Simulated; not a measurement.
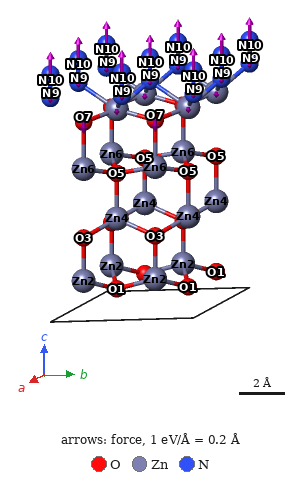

Starting geometry of a slab of composition Zn2NO2 (cut from the P6_3mc phase) with the computed forces as purple arrows. The picture is a ball-and-stick view of the 2 × 2 repeat of the cell, outlined in the plane, without the vacuum, seen slightly off an axis.

Case: N2 put at a hollow Zn-O site. The slab is the (0 0 1) face of ZnO with N2 on it. 4 atoms are held fixed.

All numbers below come from an electronic-structure code, DFT PBEsol, scalar-relativistic, plane waves, PAW.

Input file:
```yaml
crystal:
  lattice:
    - [3.2300235096, 0.0, 0.0]
    - [-1.6150117548, 2.7972824142, 0.0]
    - [0.0, 0.0, 28.5527337333]
  atoms:
    - { symbol: O, position: [0.3333333333, 0.6666666667, 0.2976947874] }
    - { symbol: Zn, position: [0.6666666667, 0.3333333333, 0.3198043273] }
    - { symbol: O, position: [0.6666666667, 0.3333333333, 0.3890047358] }
    - { symbol: Zn, position: [0.3333333333, 0.6666666667, 0.4111142757] }
    - { symbol: O, position: [0.3333333333, 0.6666666667, 0.483740876] }
    - { symbol: Zn, position: [0.6666666667, 0.3333333333, 0.500209071] }
    - { symbol: O, position: [0.6666666667, 0.3333333333, 0.5755591962] }
    - { symbol: Zn, position: [0.3333333333, 0.6666666667, 0.5872604784] }
    - { symbol: "N", position: [0.0, 0.0, 0.6236843112] }
    - { symbol: "N", position: [0.0, 0.0, 0.662209519] }
basis:
  ecutwfc: 420
kpoints:
  mp_grid: { grid: [9, 9, 1] }
hamiltonian:
  xc: pbesol
scf:
  occupations: { method: gaussian, width: 0.05 }
output:
  forces: true
  eigenvalues: true
  write_density: true
  write_potential: true
  elf: true
  volumetric_format: npy
relax:
  adjacent_minimum: "off"
  f_tol: 0.03
  max_steps: 70
  constraints: [{ sites: [0, 1, 2, 3] }]
efield:
  axis: 3
  dipole_correction: true
  ramp_width: 0.04
```

Command:
```bash
dft run input.yaml --threads 2 --pin off --max-ram 5120MiB --backend cpu --events-out ev --progress --plain --runs-dir out
```

**Is this structure relaxed? If not, where do the atoms go?**

It isn't relaxed: the largest force vector, on N10, is 5.18 eV/Å. The final displacements follow the starting forces only in part (cosine between the two patterns 0.47). Over 14 accepted moves (16 points after the start) the energy falls by 1.668 eV per cell of the calculation. Largest force component left free by the constraints: 5.2 eV/Å at the start, 0.018 eV/Å at the end. The line search rejected the trial steps at points 13, 14 of the run, counted from 0. The forces were under the threshold at step 7 (counted from 0), but the run went on from there. The largest moves, 1.71 Å, are those of N9 and N10. N10 goes along the normal (+c). Largest moves by element: N 1.71 Å, Zn 0.05 Å, O 0.02 Å. The cell doesn't change. Near-neighbour distances that change, for instance: Zn8–N9 2.135 → 3.358 Å, Zn6–O7 2.151 → 2.181 Å, Zn4–O5 2.074 → 2.095 Å, O7–Zn8 1.895 → 1.883 Å. Near contacts open, among them: Zn8–N9 (2.14 → 3.36 Å). Among the angles between lasting bonds that change: Zn6–O7–Zn8 100.2° → 98.0°.

Limits of the set-up: the periodic images lie only 3.2 Å apart, so the values are limited by the cell's size.

Cost: the PBEsol relaxation behind this (10 atoms in its input) took 1.7 min of wall time on 2 threads of Intel Xeon 6975P-C (Granite Rapids), with a peak memory of 0.64 GiB. The host was shared with other jobs. The program was a development build.
